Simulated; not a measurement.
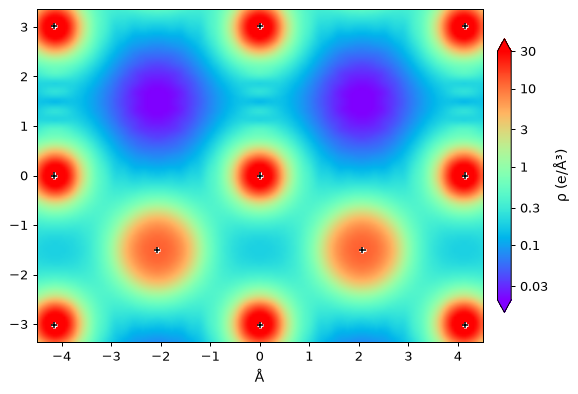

The valence charge density (pseudo) on a plane through atoms (crosses mark nuclei in the plane).

These are results of an electronic-structure code, DFT PBEsol, scalar-relativistic, plane waves, PAW, not measurements.

Candidates:
A. HfRu, a = 3.19 Å, b = 3.19 Å, c = 3.19 Å, α = 90.00°, β = 90.00°, γ = 90.00°. Space group Pm-3m; changed on purpose from its base cell (volume × 0.98, shape and atoms relaxed); computed pressure about 4 GPa in this cell; computed without spin polarisation.
B. TiSe, a = 3.36 Å, b = 3.36 Å, c = 6.75 Å, α = 90.00°, β = 90.00°, γ = 120.00°. Space group P6₃/mmc; computed without spin polarisation.
C. Ga$_{2}$Pt, a = 4.15 Å, b = 4.15 Å, c = 6.04 Å, α = 90.00°, β = 90.00°, γ = 90.00°. Space group I4/mmm; changed on purpose from its base cell (uniaxial strain along c, a, b and atoms relaxed: +2.0 %).

Which candidate gave the map?

Candidate C: Ga$_{2}$Pt on the (100) plane of the conventional cell, which holds Ga and Pt. Ga–Pt (2.57 Å): ρ at the midpoint is about 0.44 e/Å³. Ga–Ga (3.02 Å): ρ at the midpoint is about 0.19 e/Å³.

Wall times: PBEsol single point (2 runs, 2 to 4 atoms), 7.4 to 63 s each; PBEsol cell relaxation (6 atoms), 91 s. They ran on one thread of Arm Neoverse V1 or Arm Neoverse V2. The times give a sense of scale, and aren't a controlled comparison. The hosts were shared with other jobs. The program was a development build.
